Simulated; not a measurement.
# Calculations on MnPt

Part 1: Relaxation

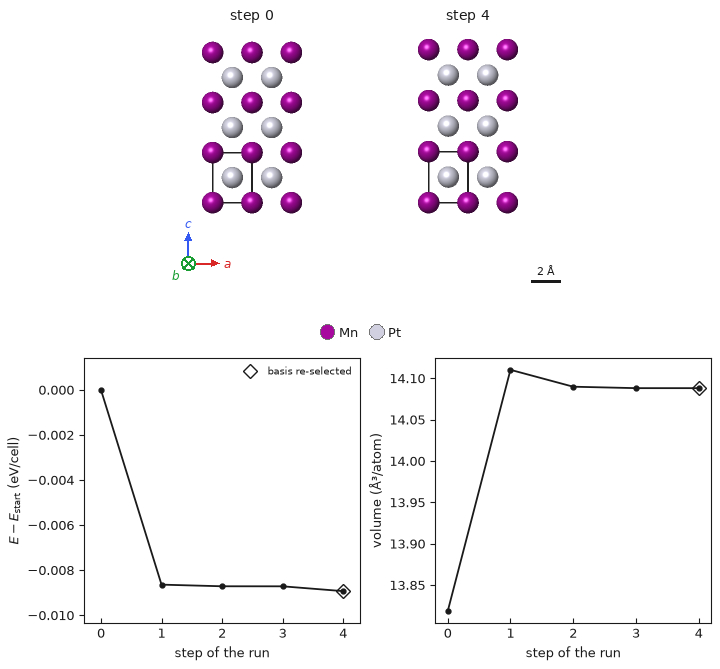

First and last geometry of a relaxation of a crystal of MnPt (set up in P4/mmm), with the history of the run. The picture is a spheres-only view of the cell of the calculation, repeated 2 × 1 × 3 with one cell outlined, seen along the b axis.

Case: biaxial strain in the a-b plane of -3.0 %; c and atoms relaxed.

Method: DFT PBEsol, scalar-relativistic, plane waves, PAW.

The input:
```yaml
crystal:
  lattice:
    - [2.7902172663, 0.0, 0.0]
    - [0.0, 2.7902172663, 0.0]
    - [0.0, 0.0, 3.5498659932]
  atoms:
    - { symbol: Mn, position: [0.0, 0.0, 0.0], spin: 4.12 }
    - { symbol: Pt, position: [0.5, 0.5, 0.5], spin: 0.49 }
basis:
  ecutwfc: 420
kpoints:
  mp_grid: { grid: [14, 14, 12] }
hamiltonian:
  xc: pbesol
scf:
  occupations: { method: gaussian, width: 0.1 }
output:
  forces: true
  stress: true
  eigenvalues: true
  populations: true
magnetization:
  spin_polarized: true
relax:
  adjacent_minimum: "off"
  f_tol: 0.008
  max_steps: 40
  cell: { stress_tol: 0.015, fix: [a, b, gamma] }
```

Read the history and describe the run.

Answer. It converged. After 3 accepted moves (4 points after the start) the energy has fallen by 8.9 meV per cell of the calculation. All forces vanish by symmetry, so only the cell relaxes. The pressure goes from 6.78 to 2.60 GPa. The SCF was repeated once at an unchanged geometry on a basis and grid sized afresh for the cell, which shifted the energy by 0.2 meV per cell of the calculation at most. The atoms keep their places relative to the cell (all moves are under 0.005 Å). The drawn cell changes as follows: a = b unchanged at 2.790 Å, c 3.550 → 3.619 Å (+2.0 %); the volume changes by +2.0 %. Some distances before and after: Mn1–Pt2 2.654 → 2.677 Å. The space group stays P4/mmm (No. 123). The run took about 70 core-seconds on a shared host.

Part 2: Relaxation

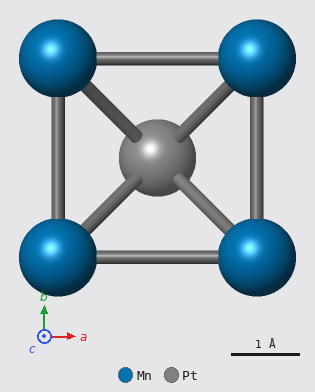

This is the input geometry for a relaxation of a crystal of MnPt (set up in P4/mmm). A ball-and-stick model of the cell of the calculation, seen along the c axis.

Computed with DFT PBEsol, scalar-relativistic, plane waves, PAW.

Input
```yaml
crystal:
  lattice:
    - [2.9507164484, 0.0, 0.0]
    - [0.0, 2.9507164484, 0.0]
    - [0.0, 0.0, 3.45370537]
  atoms:
    - { symbol: Mn, position: [0.0, 0.0, 0.0], spin: 4.28 }
    - { symbol: Pt, position: [0.5, 0.5, 0.5], spin: 0.5 }
basis:
  ecutwfc: 420
kpoints:
  mp_grid: { grid: [14, 14, 12] }
hamiltonian:
  xc: pbesol
scf:
  occupations: { method: gaussian, width: 0.1 }
output:
  forces: true
  stress: true
  eigenvalues: true
  populations: true
magnetization:
  spin_polarized: true
relax:
  adjacent_minimum: "off"
  f_tol: 0.005
  max_steps: 80
  cell: { stress_tol: 0.05 }
```

**Where does the relaxation end?**

The atoms keep their places relative to the cell (all moves are under 0.005 Å). The volume changes by −4.0 %, with a = b 2.951 → 2.877 Å (−2.5 %), c 3.454 → 3.487 Å (+1.0 %). Near-neighbour distances that change, for instance: Mn1–Mn1 2.951 → 2.877 Å, Pt2–Pt2 2.951 → 2.877 Å, Mn1–Pt2 2.708 → 2.679 Å. The space group stays P4/mmm (No. 123). After 4 accepted moves (5 points after the start) the energy has fallen by 14.7 meV per atom. All forces vanish by symmetry, so only the cell relaxes. Pressure: −6.71 GPa at the start and 0.01 GPa at the end. At 1 point the geometry stayed and the basis and grid were re-selected for the new cell (energy shift of 0.3 meV per atom at most each time).

Step by step:

```json
{"step": "0", "E − E(0), meV/atom": "0.00", "pressure, GPa": "-6.71", "volume, Å³/atom": "15.035", "note": ""}
{"step": "1", "E − E(0), meV/atom": "-8.23", "pressure, GPa": "5.39", "volume, Å³/atom": "14.034", "note": ""}
{"step": "2", "E − E(0), meV/atom": "-14.84", "pressure, GPa": "0.01", "volume, Å³/atom": "14.436", "note": ""}
{"step": "3", "E − E(0), meV/atom": "-14.94", "pressure, GPa": "0.00", "volume, Å³/atom": "14.432", "note": ""}
{"step": "4", "E − E(0), meV/atom": "-14.96", "pressure, GPa": "0.00", "volume, Å³/atom": "14.427", "note": ""}
{"step": "5", "E − E(0), meV/atom": "-14.70", "pressure, GPa": "0.01", "volume, Å³/atom": "14.427", "note": "same geometry, new basis"}
```

The end point in the same view:

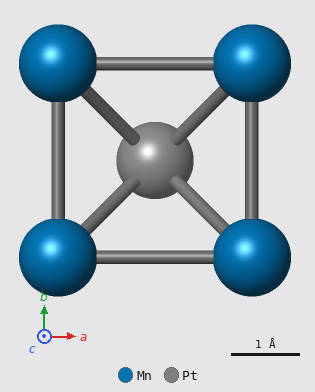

Part 3: Series

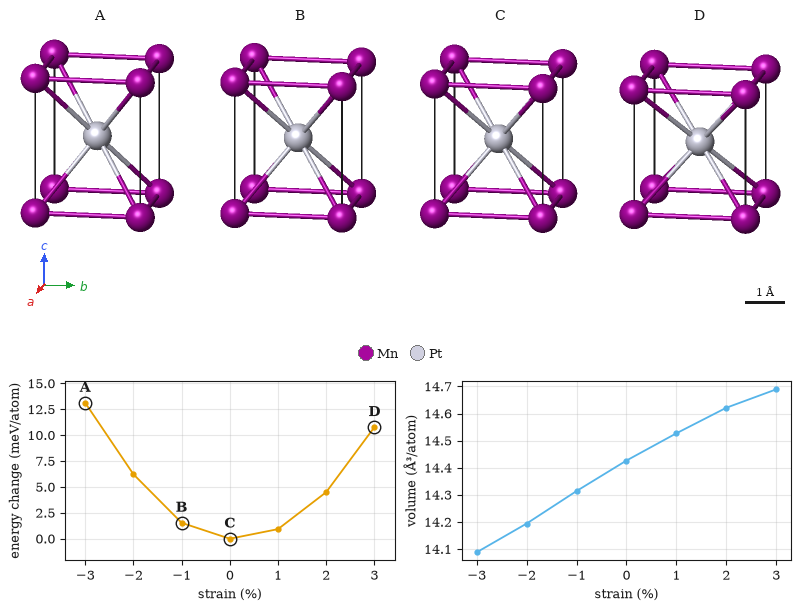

Members of a series of calculations on solid MnPt (set up in P4/mmm), marked on the first curve. A ball-and-stick model of the cell of the calculation, seen slightly off an axis.

These are results of an electronic-structure code, DFT PBEsol, scalar-relativistic, plane waves, PAW, not measurements. Settings: plane-wave cutoff 420 eV; k-point mesh 14 × 14 × 12; occupations gaussian; smearing width 0.1 eV; collinear spin.

> Which kind of strain is it, and how does the structure respond?

Biaxial strain in the a–b plane, c and atoms relaxed. A (strain −3.0 %): energy change 13.1 meV/atom, volume 14.09 Å³ per atom. B (strain −1.0 %): energy change 1.5 meV/atom, volume 14.31 Å³ per atom. C (strain 0.0 %): energy change 0.0 meV/atom, volume 14.43 Å³ per atom. D (strain 3.0 %): energy change 10.8 meV/atom, volume 14.69 Å³ per atom. The rest compares A with D. The volume changes by +4.3 %, with a = b 2.790 → 2.963 Å (+6.2 %), c 3.619 → 3.347 Å (−7.5 %). Among the bonded contacts that change: Mn–Mn 2.790 → 2.963 Å, Pt–Pt 2.790 → 2.963 Å, Mn–Pt 2.677 → 2.681 Å.
